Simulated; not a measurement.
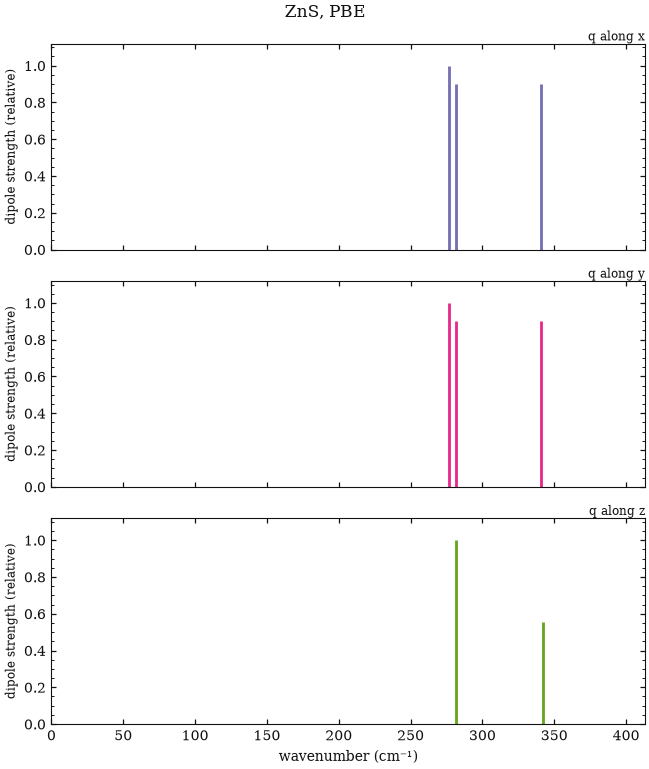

Method: optical phonons of an insulator on the approach to the zone centre along x, y and z with the field of polar modes, imaginary frequencies are negative; plane waves with PAW datasets. Level: PBE, no spin polarisation.

| setting | value |
| --- | --- |
| wave cutoff | 420 eV |
| k mesh | 12×12×6 |
| occupations | fixed |
| pressure | 3 GPa |

The given structure:
```yaml
crystal:
  lattice:
    - [3.79296, 0.00000, 0.00000]
    - [-1.89648, 3.28480, 0.00000]
    - [0.00000, 0.00000, 6.22765]
  atoms:
    - { symbol: Zn, position: [0.33333, 0.66667, 0.00547] }
    - { symbol: Zn, position: [0.66667, 0.33333, 0.50547] }
    - { symbol: S, position: [0.33333, 0.66667, 0.37953] }
    - { symbol: S, position: [0.66667, 0.33333, 0.87953] }
```

Caption: Polar optical modes, transverse and longitudinal, for each direction of approach to the zone centre for ZnS, space group P6_3mc (No. 186). Each panel is scaled to its strongest line.

Along x the polar lines lie at 276.9, 281.3, 340.9 cm⁻¹; along y the polar lines lie at 276.9, 281.3, 340.9 cm⁻¹; along z the polar lines lie at 281.3, 342.1 cm⁻¹ (lines above 2 % of the strongest).

Note: response not fully shown to be converged on the k mesh.

Input file:
```
crystal:
  lattice:
    - [3.7929593505, 0.0, 0.0]
    - [-1.8964796753, 3.2847991531, 0.0]
    - [0.0, 0.0, 6.2276474148]
  atoms:
    - { symbol: Zn, position: [0.3333333333, 0.6666666667, 0.005471295] }
    - { symbol: Zn, position: [0.6666666667, 0.3333333333, 0.505471295] }
    - { symbol: S, position: [0.3333333333, 0.6666666667, 0.379528705] }
    - { symbol: S, position: [0.6666666667, 0.3333333333, 0.879528705] }
basis:
  ecutwfc: 420
kpoints:
  mp_grid: { grid: [12, 12, 6] }
hamiltonian:
  xc: pbe
scf:
  occupations: { method: fixed }
output:
  eigenvalues: true
phonons:
  method: dfpt
  dielectric: true
  rigid_motions: translations
  eigenvectors: true
```

Launched with:
```bash
dft run input.yaml --threads 1 --pin off --max-ram 3072MiB --backend cpu --events-out ev --progress --plain --runs-dir out
```

Run time: the PBE phonon run behind this took 4.9 min on one thread of Intel Xeon Platinum 8488C (Sapphire Rapids), with a peak memory of 2 GiB. The host was shared, and the program was a development build.
